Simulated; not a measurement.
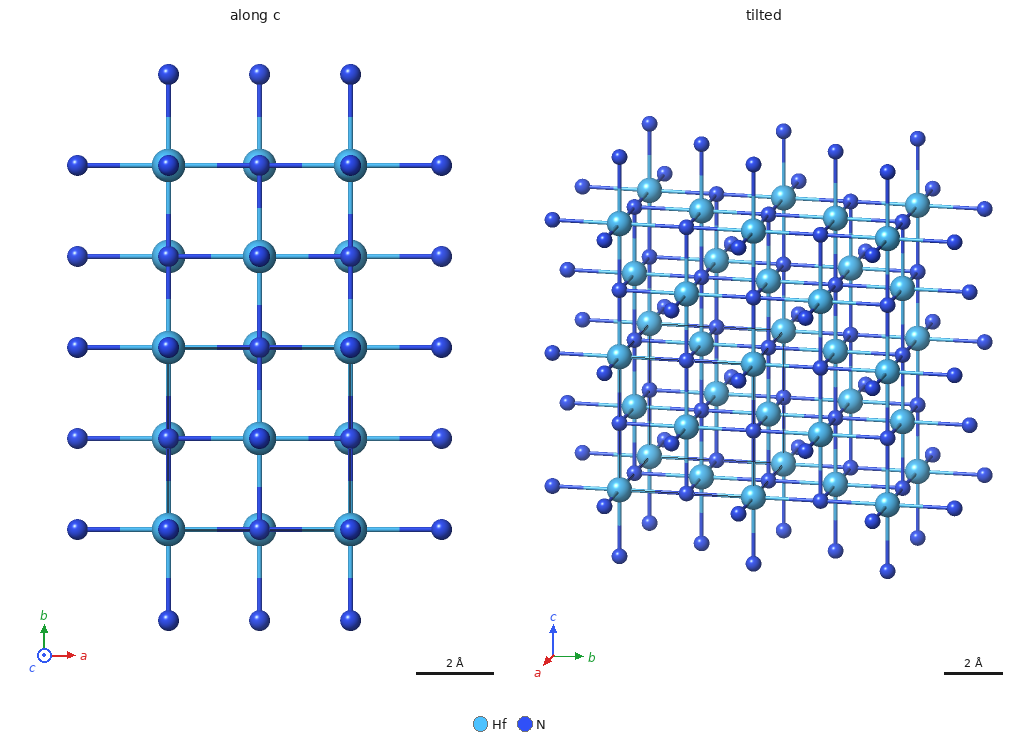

The image is a ball-and-stick drawing of a crystal, viewed along the c axis and slightly off an axis. Shown are 1×2×2 repeats of the conventional unit cell, one of them outlined in solid lines. Some atoms of the next cells are drawn as well.

HfN, space group Fm-3m (No. 225), a = 4.78 Å, b = 4.78 Å, c = 4.78 Å, α = 90.00°, β = 90.00°, γ = 90.00°.

The calculation used DFT PBE, scalar-relativistic, plane waves, PAW, with 420 eV cutoff, k-points about 0.10 Å⁻¹ apart, Gaussian smearing of 0.15 eV, no spin polarisation.

Is it conducting or gapped at this level?

Answer. No gap: in this calculation bands cross the Fermi level.

What is the pressure at this volume?

Answer. The computed pressure is -28.1 GPa (stretched: it would shrink).

Provenance: a structure as deposited in the Crystallography Open Database. The cell was then strained or its atoms displaced on purpose. It went into a calculation with the program.

At this level of theory the run's own cell isn't at rest (stretched, at -28 GPa), so its distances can differ from those at equilibrium, the more so the softer the solid.

Cost: the PBE single point behind this (2 atoms in its input) needed 4.5 s of wall time on 2 threads of virtual AMD Turin (Zen 5), with a peak memory of 0.49 GiB. The command was `dft run input.yaml --threads 2 --pin off --max-ram 5120MiB --backend cpu --events-out ev --progress --plain --runs-dir out`. The host was shared with other jobs. The program was a development build.
